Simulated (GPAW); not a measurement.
```
Zr N
1.0
     4.60000    0.00000    0.00000
     0.00000    4.60000    0.00000
     0.00000    0.00000    4.60000
Zr N
4 4
Direct
  0.50000 0.00000 0.00000
  0.00000 0.50000 0.00000
  0.00000 0.00000 0.50000
  0.50000 0.50000 0.50000
  0.00000 0.00000 0.00000
  0.50000 0.50000 0.00000
  0.50000 0.00000 0.50000
  0.00000 0.50000 0.50000
```

Space group Fm-3m; computed pressure about −3 GPa in this cell.

These are results of GPAW, Kohn-Sham DFT of a periodic cell, PBE, GPAW PAW data sets (gpaw-data 1.2.1), not measurements.

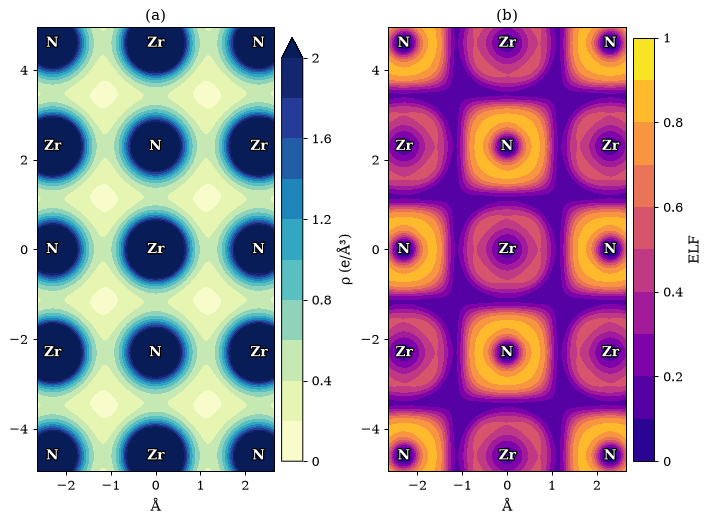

ZrN. (a) valence electron density; (b) ELF on the (001) plane of the conventional cell.

In a PAW calculation such maps are meaningful between the atoms, not at the nuclei.

Interpret the plot.

Answer. The plane passes through Zr and N nuclei. Zr–N (2.30 Å): ρ is about 0.44 e/Å³ halfway; the ELF peaks at about 0.80 in the valence shell of N, 0.6 Å from its nucleus, and drops to about 0.20 between the two atoms; no localised pair shows between them. Between the atoms the lowest density in this plane is 0.17 e/Å³. The features right at Zr lie inside the PAW spheres, where the map follows smoothed inner orbitals and isn't to be read closely.

Time and hardware: the PBE single point behind this (2 atoms in its input) needed 28 s on one thread of Arm Neoverse V1. The host was shared, so the time is rough.
